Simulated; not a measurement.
# W2C: structure and electronic properties

Aim: for W2C, relax cell and atoms and repeat the electronic structure at other levels of theory.

Method: DFT PBE, scalar-relativistic, plane waves, PAW.

### 1 Starting point

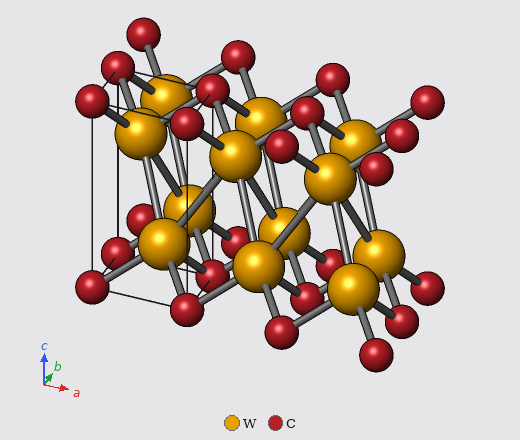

Start, viewed slightly off an axis; tungsten amber, carbon red. 3×2×1 cells are drawn. Atoms on the faces are drawn again on the opposite ones.

Structure file:

```
W C
1.0
     3.07005    0.00000    0.00000
    -1.53502    2.65874    0.00000
     0.00000    0.00000    4.67843
W C
2 1
Direct
  0.33333 0.66667 0.74633
  0.66667 0.33333 0.25367
  0.00000 0.00000 0.00000
```

The structure comes from the Materials Project (structure only).

### 2 Quick check of gap, pressure and forces

input.yaml

```yaml
crystal:
  lattice:
    - [3.070045642, 0.0, 0.0]
    - [-1.535022821, 2.6587375167, 0.0]
    - [0.0, 0.0, 4.678428]
  atoms:
    - { symbol: W, position: [0.33333333, 0.66666667, 0.746331] }
    - { symbol: W, position: [0.66666667, 0.33333333, 0.253669] }
    - { symbol: C, position: [0.0, 0.0, 0.0] }
basis:
  ecutwfc: 420
kpoints:
  mp_grid: { grid: [6, 6, 4] }
hamiltonian:
  xc: pbe
scf:
  occupations: { method: gaussian, width: 0.1 }
output:
  forces: true
  stress: true
  eigenvalues: true
```

The run is started by

```
$ dft run input.yaml --threads 2 --pin off --max-ram 5120MiB --backend cpu --events-out ev --progress --plain --runs-dir out
```

Output, cut to the lines that bear on the results:

```text
Warning: RAYON_NUM_THREADS=2 ignored (pool sized by the plan → 2); use --threads N
[...]
Pseudopotentials: kind: paw
Pseudopotential: W, paw, valence charge 14, recommended cutoff 420 eV (normal), W.paw
Pseudopotential: C, paw, valence charge 4, recommended cutoff 420 eV (normal), C.paw
Functional definition: PBE
[...]
Crystal: 3 atoms, lattice volume = 38.187 Å³
Basis set: ecut = 420 eV, 735 PW (Γ), exchange–correlation on 48×48×64 points (8 copies of the dense FFT grid, shifted against one another)
Bands: 20, of which v1, the nominal top of the filled ones, is band 16 counted from 1 (15 counted from 0)
Symmetry: 12 space group operations
Space group: P-3m1 (ITA 164), of the structure as read, at distance tolerance 3.4e-5 Å
k-points: 24 of 144
[...]
SCF iter   1: F=—  HF=-21020.480983 eV  |F-HF|=—  |Δ(HF+E_count)|=         —  Δρ=5.96e-3  dr2=8.41e-3  ethr=1.77e-3  ⟨swp⟩=5.2  Hψ=2216  notcnv=0
[...]
SCF iter   6: F=-21020.480949 eV  HF=-21020.480949 eV  |F-HF|=1.46e-10  |Δ(HF+E_count)|=   1.54e-7  Δρ=5.02e-6  dr2=4.29e-9  ethr=3.13e-10  ⟨swp⟩=6.3  Hψ=2051  notcnv=0
[...]
SCF converged after 6 iterations
Free energy (F): -21020.480949 eV
[...]
E sigma→0 (E₀):  -21020.477192 eV
Entropy (-TS):   -0.007513 eV (-2.504 meV/atom)
Fermi energy:    21.385396 eV
[...]
--- Forces (eV/Å), atoms counted from 1 ---
  atom   1  W      0.00000000    -0.00000000     0.17159526
  atom   2  W     -0.00000000     0.00000000    -0.17159526
  atom   3  C     -0.00000000    -0.00000000     0.00000000
[...]
--- Stress (GPa, compression-positive) ---
       -1.346230       0.000000       0.000000
        0.000000      -1.346230      -0.000000
       -0.000000      -0.000000      -2.936732
  P = ⅓ Tr σ = -1.8764 GPa (-18.764 kbar)
--- Band table (eV; the first three rows and the last of 24) ---
  k-point 0: bands = ["-53.4027", "-53.3267", "-18.1000", "-17.5103", "-17.5103", "-17.3758", "-17.3758", "-17.2118", "6.7367", "12.9346", "15.9170", "15.9170", "17.3546", "19.8720", "19.9850", "19.9850", "20.2744", "20.2744", "21.8919", "21.8919"]
[...]
```

Run time: 0.49 s. Hardware: 2 threads of Intel Xeon Platinum 8488C (Sapphire Rapids), shared host; peak memory 0.36 GiB.

From the probe: pressure -1.9 GPa, largest force 0.17 eV/Å, gap on this mesh none (metal). By this gap the next run takes a mesh of 18×18×10.

### 3 The relaxation

input.yaml, as its differences from that of step 2:

```diff
@@ -12,3 +12,3 @@
 kpoints:
-  mp_grid: { grid: [6, 6, 4] }
+  mp_grid: { grid: [18, 18, 10] }
 hamiltonian:
@@ -21 +21,6 @@
   eigenvalues: true
+relax:
+  adjacent_minimum: "off"
+  f_tol: 0.005
+  max_steps: 80
+  cell: { stress_tol: 0.05 }
```

The run is started by

```
$ dft run input.yaml --threads 2 --pin off --max-ram 5120MiB --backend cpu --events-out ev --progress --plain --runs-dir out
```

Output:

```text
Warning: RAYON_NUM_THREADS=2 ignored (pool sized by the plan → 2); use --threads N
Engine: dft, x86_64-unknown-linux-gnu
Pseudopotentials: kind: paw
Pseudopotential: W, paw, valence charge 14, recommended cutoff 420 eV (normal), W.paw
Pseudopotential: C, paw, valence charge 4, recommended cutoff 420 eV (normal), C.paw
Functional definition: PBE
  parameter kappa = 0.804
  parameter beta = 0.06672455060314922
  exchange = pbe_x(kappa = kappa, mu = beta*pi^2/3)
  correlation = pbe_c(beta = beta)
Crystal: 3 atoms, lattice volume = 38.187 Å³
Basis set: ecut = 420 eV, 735 PW (Γ), exchange–correlation on 48×48×64 points (8 copies of the dense FFT grid, shifted against one another)
Bands: 20, of which v1, the nominal top of the filled ones, is band 16 counted from 1 (15 counted from 0)
Symmetry: 12 space group operations
Space group: P-3m1 (ITA 164), of the structure as read, at distance tolerance 3.4e-5 Å
k-points: 330 of 3240
Non-local potential: W, projectors of the file, l = 0: 3, l = 1: 2, l = 2: 2, l = 3: 1
Non-local potential: C, projectors of the file, l = 0: 2, l = 1: 2, l = 2: 1
PAW form: soft (Blöchl's): semilocal exchange-correlation on the pseudo side does not see the compensation charge
PAW one-centre angular grid: W, 590 points (default); XC on 64 Gauss nodes
PAW one-centre angular grid: C, 110 points (default); XC on 64 Gauss nodes
Initial density: superposition of atomic densities (neutral atoms: chi_scale 0, normalization atom), corrected by the library's trained network
Initial wavefunctions: pseudopotential atomic-orbital guess
Functional: x = pbe(κ = 0.804, μ = 0.2195149727645171), c = pbe(β = 0.06672455060314922)
SCF iter   1: F=—  HF=-21020.469094 eV  |F-HF|=—  |Δ(HF+E_count)|=         —  Δρ=5.47e-3  dr2=6.29e-3  ethr=1.77e-3  ⟨swp⟩=5.2  Hψ=30544  notcnv=0
preconditioner: auto → none  [metal: Δε(μ)=0.003 eV  Ē_g=7.204 eV  σ=0.100 eV  W_gap=0.01  n_scr=8 (ndim 8)  ℏωp=24.0 eV  f_vac=0.000  D(μ)=1.44/eV (n_scr^D=8)  sad-step TF]
SCF iter   2: F=—  HF=-21020.469336 eV  |F-HF|=—  |Δ(HF+E_count)|=   2.42e-4  Δρ=3.11e-3  dr2=2.11e-3  ethr=1.97e-5  ⟨swp⟩=1.0  Hψ=9260  notcnv=0
SCF iter   3: F=—  HF=-21020.469710 eV  |F-HF|=—  |Δ(HF+E_count)|=   3.74e-4  Δρ=6.91e-4  dr2=5.66e-4  ethr=6.59e-6  ⟨swp⟩=2.0  Hψ=9265  notcnv=0
SCF iter   4: F=—  HF=-21020.469583 eV  |F-HF|=—  |Δ(HF+E_count)|=   1.27e-4  Δρ=1.94e-4  dr2=1.36e-5  ethr=1.77e-6  ⟨swp⟩=2.0  Hψ=9226  notcnv=0
SCF iter   5: F=—  HF=-21020.469573 eV  |F-HF|=—  |Δ(HF+E_count)|=   9.99e-6  Δρ=5.08e-5  dr2=2.70e-7  ethr=4.24e-8  ⟨swp⟩=2.0  Hψ=9033  notcnv=0
SCF iter   6: F=-21020.469574 eV  HF=-21020.469574 eV  |F-HF|=2.11e-9  |Δ(HF+E_count)|=   4.23e-7  Δρ=5.21e-6  dr2=4.37e-9  ethr=3.13e-10  ⟨swp⟩=6.2  Hψ=27049  notcnv=0
SCF 1 converged in 6 iterations: F = -21020.469574 eV  dr2 = 4.37e-9
relax step   1: F+E_penalty+E_count = -21020.46957352 eV  Δ(F+E_penalty+E_count) = +0.000e0 eV  max|allowed force component| = 7.509e-2 eV/Å  Δτ_max = 0.0000 Å  P = -1.932 GPa  Ω = 38.187 Å³  (6 SCF iters, dr2 threshold 1.00e-7 eV, accepted)
Crystal: 3 atoms, lattice volume = 37.661 Å³
Initial density: handed on by an earlier stage of this run
Initial wavefunctions: those handed on with the density
iter 1 solved again at ethr=3.20e-6 eV; its pass at ethr=3.10e-3 eV (dr2=1.02e-3 eV) is discarded
SCF iter   1: F=—  HF=-21020.469192 eV  |F-HF|=—  |Δ(HF+E_count)|=         —  Δρ=1.67e-3  dr2=1.09e-3  ethr=3.20e-6  ⟨swp⟩=1.1  Hψ=38690  notcnv=0
preconditioner: auto → none  [metal: Δε(μ)=0.009 eV  Ē_g=7.299 eV  σ=0.100 eV  W_gap=0.05  n_scr=8 (ndim 8)  ℏωp=24.2 eV  f_vac=0.000  D(μ)=1.43/eV (n_scr^D=8)]
SCF iter   2: F=—  HF=-21020.468900 eV  |F-HF|=—  |Δ(HF+E_count)|=   2.92e-4  Δρ=4.22e-4  dr2=4.78e-5  ethr=3.20e-6  ⟨swp⟩=2.0  Hψ=9079  notcnv=0
SCF iter   3: F=—  HF=-21020.468888 eV  |F-HF|=—  |Δ(HF+E_count)|=   1.22e-5  Δρ=1.48e-4  dr2=9.17e-6  ethr=1.49e-7  ⟨swp⟩=2.0  Hψ=9498  notcnv=0
SCF iter   4: F=—  HF=-21020.468887 eV  |F-HF|=—  |Δ(HF+E_count)|=   9.00e-7  Δρ=7.51e-5  dr2=1.18e-6  ethr=2.87e-8  ⟨swp⟩=2.0  Hψ=9467  notcnv=0
iter 5 did not close the SCF: its close was put off for the readings that it lacked (scf_convergence_deferred on its scf_iter line)
SCF iter   5: F=-21020.468887 eV  HF=-21020.468887 eV  |F-HF|=6.10e-9  |Δ(HF+E_count)|=   1.63e-7  Δρ=1.99e-5  dr2=5.78e-8  ethr=3.69e-9  ⟨swp⟩=2.3  Hψ=9045  notcnv=0
SCF iter   6: F=-21020.468887 eV  HF=-21020.468887 eV  |F-HF|=3.27e-10  |Δ(HF+E_count)|=   2.04e-8  Δρ=2.67e-6  dr2=7.09e-10  ethr=1.81e-10  ⟨swp⟩=2.0  Hψ=21406  notcnv=0
SCF 2 converged in 6 iterations: F = -21020.468887 eV  dr2 = 7.09e-10
relax step   2: F+E_penalty+E_count = -21020.46888682 eV  Δ(F+E_penalty+E_count) = +6.867e-4 eV  max|allowed force component| = 1.225e-1 eV/Å  Δτ_max = 0.0058 Å  P = +2.301 GPa  Ω = 37.661 Å³  energy of the carried Pulay correction = +6.786e-4 eV  (6 SCF iters, dr2 threshold 3.00e-7 eV, rejected (line search))
Crystal: 3 atoms, lattice volume = 37.982 Å³
iter 1 solved again at ethr=1.15e-6 eV; its pass at ethr=3.10e-3 eV (dr2=3.69e-4 eV) is discarded
SCF iter   1: F=—  HF=-21020.471437 eV  |F-HF|=—  |Δ(HF+E_count)|=         —  Δρ=9.00e-4  dr2=3.34e-4  ethr=1.15e-6  ⟨swp⟩=2.0  Hψ=38584  notcnv=0
preconditioner: auto → none  [metal: Δε(μ)=0.017 eV  Ē_g=7.248 eV  σ=0.100 eV  W_gap=0.09  n_scr=8 (ndim 8)  ℏωp=24.1 eV  f_vac=0.000  D(μ)=1.42/eV (n_scr^D=8)]
SCF iter   2: F=—  HF=-21020.471349 eV  |F-HF|=—  |Δ(HF+E_count)|=   8.80e-5  Δρ=3.32e-4  dr2=4.66e-5  ethr=1.04e-6  ⟨swp⟩=2.0  Hψ=9324  notcnv=0
SCF iter   3: F=—  HF=-21020.471331 eV  |F-HF|=—  |Δ(HF+E_count)|=   1.83e-5  Δρ=1.48e-4  dr2=8.66e-6  ethr=1.46e-7  ⟨swp⟩=2.0  Hψ=10134  notcnv=0
SCF iter   4: F=—  HF=-21020.471330 eV  |F-HF|=—  |Δ(HF+E_count)|=   8.85e-7  Δρ=6.03e-5  dr2=4.13e-7  ethr=2.71e-8  ⟨swp⟩=2.0  Hψ=8937  notcnv=0
SCF iter   5: F=—  HF=-21020.471331 eV  |F-HF|=—  |Δ(HF+E_count)|=   6.50e-7  Δρ=7.75e-6  dr2=6.90e-9  ethr=1.29e-9  ⟨swp⟩=1.9  Hψ=10847  notcnv=0
SCF iter   6: F=—  HF=-21020.471331 eV  |F-HF|=—  |Δ(HF+E_count)|=   2.25e-9  Δρ=6.44e-7  dr2=4.75e-11  ethr=2.16e-11  ⟨swp⟩=2.1  Hψ=8745  notcnv=0
SCF iter   7: F=-21020.471331 eV  HF=-21020.471331 eV  |F-HF|=1.09e-11  |Δ(HF+E_count)|=    0.00e0  Δρ=8.96e-8  dr2=1.07e-12  ethr=1.00e-12  ⟨swp⟩=6.3  Hψ=29788  notcnv=0
SCF 3 converged in 7 iterations: F = -21020.471331 eV  dr2 = 1.07e-12
relax step   3: F+E_penalty+E_count = -21020.47133092 eV  Δ(F+E_penalty+E_count) = -1.757e-3 eV  max|allowed force component| = 2.229e-2 eV/Å  Δτ_max = 0.0004 Å  P = -0.199 GPa  Ω = 37.982 Å³  energy of the carried Pulay correction = +2.640e-4 eV  (7 SCF iters, accepted)
Crystal: 3 atoms, lattice volume = 37.964 Å³
iter 1 solved again at ethr=5.10e-8 eV; its pass at ethr=3.10e-3 eV (dr2=1.63e-5 eV) is discarded
SCF iter   1: F=—  HF=-21020.471390 eV  |F-HF|=—  |Δ(HF+E_count)|=         —  Δρ=1.33e-4  dr2=1.36e-5  ethr=5.10e-8  ⟨swp⟩=2.1  Hψ=37972  notcnv=0
preconditioner: auto → none  [metal: Δε(μ)=0.017 eV  Ē_g=7.255 eV  σ=0.100 eV  W_gap=0.10  n_scr=8 (ndim 8)  ℏωp=24.1 eV  f_vac=0.000  D(μ)=1.43/eV (n_scr^D=8)]
SCF iter   2: F=—  HF=-21020.471376 eV  |F-HF|=—  |Δ(HF+E_count)|=   1.40e-5  Δρ=3.35e-5  dr2=1.26e-6  ethr=4.25e-8  ⟨swp⟩=2.0  Hψ=9269  notcnv=0
iter 3 did not close the SCF: its close was put off for the readings that it lacked (scf_convergence_deferred on its scf_iter line)
SCF iter   3: F=-21020.471375 eV  HF=-21020.471376 eV  |F-HF|=4.64e-8  |Δ(HF+E_count)|=   3.22e-7  Δρ=1.31e-5  dr2=7.40e-8  ethr=3.93e-9  ⟨swp⟩=2.0  Hψ=9908  notcnv=0
iter 4 did not close the SCF: its close was put off for the readings that it lacked (scf_convergence_deferred on its scf_iter line)
SCF iter   4: F=-21020.471376 eV  HF=-21020.471376 eV  |F-HF|=6.44e-10  |Δ(HF+E_count)|=   6.82e-9  Δρ=5.22e-6  dr2=4.26e-9  ethr=2.31e-10  ⟨swp⟩=2.0  Hψ=9181  notcnv=0
iter 5 did not close the SCF: its close was put off for the readings that it lacked (scf_convergence_deferred on its scf_iter line)
SCF iter   5: F=-21020.471376 eV  HF=-21020.471376 eV  |F-HF|=4.00e-11  |Δ(HF+E_count)|=   1.80e-9  Δρ=8.88e-7  dr2=8.71e-11  ethr=1.33e-11  ⟨swp⟩=2.2  Hψ=9724  notcnv=0
SCF iter   6: F=-21020.471376 eV  HF=-21020.471376 eV  |F-HF|=3.64e-12  |Δ(HF+E_count)|=  7.28e-11  Δρ=1.05e-7  dr2=1.42e-12  ethr=1.00e-12  ⟨swp⟩=1.0  Hψ=15025  notcnv=0
SCF 4 converged in 6 iterations: F = -21020.471376 eV  dr2 = 1.42e-12
relax step   4: F+E_penalty+E_count = -21020.47137551 eV  Δ(F+E_penalty+E_count) = -4.460e-5 eV  max|allowed force component| = 6.396e-3 eV/Å  Δτ_max = 0.0004 Å  P = -0.017 GPa  Ω = 37.964 Å³  energy of the carried Pulay correction = +2.867e-4 eV  (6 SCF iters, dr2 threshold 9.98e-8 eV, accepted)
iter 1 solved again at ethr=8.14e-9 eV; its pass at ethr=3.10e-3 eV (dr2=2.61e-6 eV) is discarded
SCF iter   1: F=—  HF=-21020.471389 eV  |F-HF|=—  |Δ(HF+E_count)|=         —  Δρ=4.78e-5  dr2=2.40e-6  ethr=8.14e-9  ⟨swp⟩=2.0  Hψ=38049  notcnv=0
preconditioner: auto → none  [metal: Δε(μ)=0.022 eV  Ē_g=7.255 eV  σ=0.100 eV  W_gap=0.12  n_scr=8 (ndim 8)  ℏωp=24.1 eV  f_vac=0.000  D(μ)=1.43/eV (n_scr^D=8)]
SCF iter   2: F=—  HF=-21020.471377 eV  |F-HF|=—  |Δ(HF+E_count)|=   1.20e-5  Δρ=2.05e-5  dr2=4.19e-7  ethr=7.49e-9  ⟨swp⟩=2.0  Hψ=9432  notcnv=0
SCF iter   3: F=—  HF=-21020.471377 eV  |F-HF|=—  |Δ(HF+E_count)|=   1.05e-7  Δρ=7.96e-6  dr2=1.35e-8  ethr=1.31e-9  ⟨swp⟩=2.0  Hψ=9605  notcnv=0
iter 4 did not close the SCF: its close was put off for the readings that it lacked (scf_convergence_deferred on its scf_iter line)
SCF iter   4: F=-21020.471377 eV  HF=-21020.471377 eV  |F-HF|=1.53e-10  |Δ(HF+E_count)|=   1.24e-9  Δρ=2.24e-6  dr2=5.36e-10  ethr=4.22e-11  ⟨swp⟩=2.3  Hψ=10374  notcnv=0
iter 5 did not close the SCF: its close was put off for the readings that it lacked (scf_convergence_deferred on its scf_iter line)
SCF iter   5: F=-21020.471377 eV  HF=-21020.471377 eV  |F-HF|=7.28e-12  |Δ(HF+E_count)|=  2.04e-10  Δρ=4.29e-7  dr2=1.98e-11  ethr=1.67e-12  ⟨swp⟩=1.8  Hψ=9731  notcnv=0
SCF iter   6: F=-21020.471377 eV  HF=-21020.471377 eV  |F-HF|=0.00e0  |Δ(HF+E_count)|=  7.28e-12  Δρ=4.04e-8  dr2=2.70e-13  ethr=1.00e-12  ⟨swp⟩=2.0  Hψ=15476  notcnv=0
SCF 5 converged in 6 iterations: F = -21020.471377 eV  dr2 = 2.70e-13
relax step   5: F+E_penalty+E_count = -21020.47137726 eV  Δ(F+E_penalty+E_count) = -1.749e-6 eV  max|allowed force component| = 3.587e-5 eV/Å  Δτ_max = 0.0002 Å  P = +0.001 GPa  Ω = 37.964 Å³  energy of the carried Pulay correction = +2.862e-4 eV  (6 SCF iters, dr2 threshold 2.56e-9 eV, accepted)
Initial wavefunctions: pseudopotential atomic-orbital guess (no wavefunctions were taken with the density)
iter 1 solved again at ethr=3.05e-8 eV; its pass at ethr=3.10e-3 eV (dr2=9.76e-6 eV) is discarded
SCF iter   1: F=—  HF=-21020.471109 eV  |F-HF|=—  |Δ(HF+E_count)|=         —  Δρ=2.48e-5  dr2=3.83e-8  ethr=3.05e-8  ⟨swp⟩=3.8  Hψ=48268  notcnv=0
preconditioner: auto → none  [metal: Δε(μ)=0.022 eV  Ē_g=7.254 eV  σ=0.100 eV  W_gap=0.12  n_scr=8 (ndim 8)  ℏωp=24.1 eV  f_vac=0.000  D(μ)=1.43/eV (n_scr^D=8)]
SCF iter   2: F=—  HF=-21020.471097 eV  |F-HF|=—  |Δ(HF+E_count)|=   1.13e-5  Δρ=1.20e-5  dr2=7.14e-9  ethr=1.20e-10  ⟨swp⟩=2.3  Hψ=11609  notcnv=0
SCF iter   3: F=—  HF=-21020.471097 eV  |F-HF|=—  |Δ(HF+E_count)|=   1.06e-8  Δρ=2.11e-6  dr2=1.14e-9  ethr=2.23e-11  ⟨swp⟩=2.2  Hψ=10356  notcnv=0
SCF iter   4: F=—  HF=-21020.471097 eV  |F-HF|=—  |Δ(HF+E_count)|=  1.56e-10  Δρ=5.61e-7  dr2=1.96e-10  ethr=3.55e-12  ⟨swp⟩=2.0  Hψ=9610  notcnv=0
iter 5 did not close the SCF: its close was put off for the readings that it lacked (scf_convergence_deferred on its scf_iter line)
SCF iter   5: F=-21020.471097 eV  HF=-21020.471097 eV  |F-HF|=3.64e-12  |Δ(HF+E_count)|=  4.37e-11  Δρ=1.68e-7  dr2=3.85e-12  ethr=1.00e-12  ⟨swp⟩=2.0  Hψ=8566  notcnv=0
SCF iter   6: F=-21020.471097 eV  HF=-21020.471097 eV  |F-HF|=7.28e-12  |Δ(HF+E_count)|=  3.64e-12  Δρ=2.44e-8  dr2=7.37e-14  ethr=1.00e-12  ⟨swp⟩=4.6  Hψ=27456  notcnv=0
SCF 6 converged in 6 iterations: F = -21020.471097 eV  dr2 = 7.37e-14
relax step   6: F+E_penalty+E_count = -21020.47109745 eV  Δ(F+E_penalty+E_count) = +2.798e-4 eV  max|allowed force component| = 5.917e-5 eV/Å  Δτ_max = 0.0000 Å  P = -0.006 GPa  Ω = 37.964 Å³  stress off target by 9.34e-3 GPa  SCF on the basis re-selected at this cell (its energy is not comparable with the rows above)  (6 SCF iters)
basis re-selected at this cell: Δ(F+E_penalty+E_count) = +2.798e-4 eV, ΔP = -0.007 GPa vs the last step (what re-selecting the basis moved, of the pressure what is left beyond the Pulay correction that the steps carried, after the strain that the cell walked since its last selection, with what the two solves' SCF thresholds leave and, on support functions, any second-order correction that the steps lacked; it is no measure of the basis error at this ecutwfc). This SCF's stress stands 9.34e-3 GPa from its target on what of the cell is left free (relax.cell.stress_tol is 5.00e-2 GPa) and its largest allowed force component is 5.92e-5 eV/Å (relax.f_tol is 5.00e-3 eV/Å): within both
SCF converged after 6 iterations
Free energy (F): -21020.471097 eV
Harris-Foulkes:  -21020.471097 eV  (|F-HF|=7.28e-12)
Internal energy: -21020.463955 eV  (E = F + TS)
E sigma→0 (E₀):  -21020.467526 eV
Entropy (-TS):   -0.007143 eV (-2.381 meV/atom)
Fermi energy:    21.480138 eV
--- Per-component energies (eV) ---
  E_band       = -167.297700
  E_kinetic    = 991.772605
  E_local      = -1354.805281  (includes V_loc(G=0)·N_el)
  E_nonlocal   = 26.796996
  E_hartree    = 481.989946
  E_xc         = -582.995104
  E_vxc        = -538.573809  (∫ρ·V_xc dr)
  E_paw        = -17223.909936  (= ΣΔE_a)
  E_vpaw       = -256.467975  (= ΣTr[D̂ρ^β])
  E_aug_tail   = -0.000125  (compensation charges beyond the density's cutoff)
  E_ewald      = -3359.313056
  E_smearing   = -0.007143  (= −TS)
  E_closure    = 0.000000  (closes the sum)
  Σ components = -21020.471097   (vs F -21020.471097, Δ=0.00e0)
--- Forces (eV/Å), atoms counted from 1 ---
  atom   1  W      0.00000000    -0.00000000    -0.00005917
  atom   2  W     -0.00000000     0.00000000     0.00005917
  atom   3  C      0.00000000     0.00000000     0.00000000
  max |Σ_I F_I| component: 3.70e-17 eV/Å
--- Stress (GPa, compression-positive) ---
       -0.004813       0.000000       0.000000
        0.000000      -0.004813       0.000000
        0.000000       0.000000      -0.009336
  P = ⅓ Tr σ = -0.0063 GPa (-0.063 kbar)
--- Band table (eV; the first three rows and the last of 330) ---
  k-point 0: bands = ["-53.2657", "-53.1885", "-17.9777", "-17.3674", "-17.3674", "-17.2324", "-17.2324", "-17.0763", "6.8400", "13.0290", "16.0379", "16.0379", "17.4828", "19.9692", "20.1133", "20.1133", "20.4188", "20.4188", "22.0348", "22.0348"]
  k-point 1: bands = ["-53.2638", "-53.1904", "-17.9570", "-17.3642", "-17.3642", "-17.2357", "-17.2357", "-17.0998", "6.8886", "12.9660", "16.0022", "16.0022", "17.5094", "19.8464", "19.9974", "19.9974", "20.5301", "20.5301", "22.2251", "22.2251"]
  k-point 2: bands = ["-53.2584", "-53.1959", "-17.8966", "-17.3548", "-17.3548", "-17.2452", "-17.2452", "-17.1674", "7.0209", "12.7927", "15.9150", "15.9150", "17.6000", "19.5573", "19.7123", "19.7123", "20.9153", "20.9153", "22.6310", "22.6310"]
  k-point 329: bands = ["-53.1944", "-53.1944", "-17.8249", "-17.8249", "-17.6692", "-17.6456", "-17.2428", "-17.2428", "8.8834", "14.0656", "14.0656", "15.7368", "18.3809", "18.7155", "18.7155", "21.0286", "22.0051", "22.0051", "24.8710", "24.8710"]
--- Relaxed structure (5 steps of the walk, 4 accepted, 1 SCFs on fresh bases) ---
  F+E_penalty+E_count = -21020.47109745 eV   max|allowed force component| = 5.917e-5 eV/Å   (the final SCF, on the basis selected at the relaxed cell)
  cell:  # Å, volume = 37.9643 Å³
    - [3.061122647964122, -1.4046513989151154e-33, -1.4046513989151154e-33]
    - [-1.530561323982061, 2.6510099772368187, 7.190132605707367e-33]
    - [-2.1405416079429985e-33, 1.1416221909029323e-32, 4.678254720955781]
  atoms:
    - { symbol: W, position: [0.3333333333333333, 0.6666666666666666, 0.7463817187221108] }
    - { symbol: W, position: [0.6666666666666666, 0.3333333333333333, 0.25361828127788916] }
    - { symbol: C, position: [8.979527537075866e-35, -1.7103360381794632e-35, 3.862416223588723e-21] }
```

Wall time 28 s (2 threads of Intel Xeon Platinum 8488C (Sapphire Rapids), shared host); peak memory 0.56 GiB.

The steps of the relaxation:

```
step  energy from step 1 (eV/cell)  largest force component (eV/Å)  pressure (GPa)  volume (Å³)
   1                        0.0000                          0.0751           -1.93        38.19
   2                        0.0007                          0.1225            2.30        37.66
   3                       -0.0018                          0.0223           -0.20        37.98
   4                       -0.0018                          0.0064           -0.02        37.96
   5                       -0.0018                          0.0000            0.00        37.96
   6                       -0.0015                          0.0001           -0.01        37.96
```

Step 1 is the start. Step 6 repeats the geometry before it on a plane-wave basis chosen anew for that cell, so its energy need not be comparable with the rows above. Step 2 was tried and not accepted.

|  | before | after | change |
| --- | --- | --- | --- |
| a (Å) | 3.070 | 3.061 | -0.3 % |
| b (Å) | 3.070 | 3.061 | -0.3 % |
| c (Å) | 4.678 | 4.678 | 0.0 % |
| volume (Å³/atom) | 12.73 | 12.65 | -0.6 % |
| shortest distance (Å) | 2.133 | 2.129 | -0.2 % |
| space group (0.01 Å) | P-3m1 | P-3m1 | same |

Forces and stress were held to the start's 12 operations: a distortion of lower symmetry was not tested.

[end of part 1 of 2]
